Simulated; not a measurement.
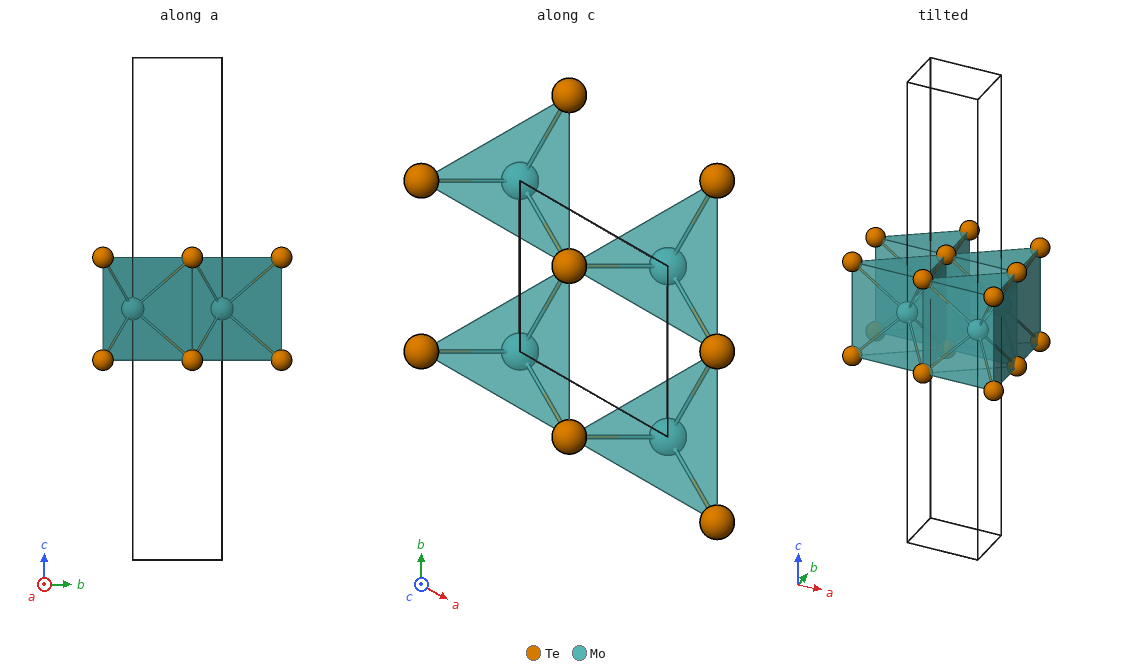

Polyhedral representation of a periodic structure, projected along the a axis, along the c axis and slightly off an axis. Atoms at the boundary of the simulation cell (the box) are drawn once for each face, edge or corner they touch. A few atoms beyond the faces are included. Cell: a = 3.560 Å, b = 3.560 Å, c = 17.349 Å, α = 90.00°, β = 90.00°, γ = 120.00°.

Chemical formula Te$_{2}$Mo. Cell content 2 Te, 1 Mo; Z = 1. The polyhedra are MoTe6 trigonal prisms; they share edges. The neighbours of Te are three Mo in a trigonal pyramidal arrangement at about 2.7 Å. Mo bonds to six Te in a trigonal prismatic arrangement at about 2.7 Å. The bonds build Te2Mo layers parallel to (001).

The structure was taken from a structure listed in the Materials Project. The cell was then strained or its atoms displaced on purpose. It went into a calculation with the program.

Run time: the r2SCAN single point behind this (3 atoms in its input) needed 15 s of wall time on one thread of virtual AMD Turin (Zen 5), with a peak memory of 0.86 GiB. The host was shared with other jobs. The program was a development build.
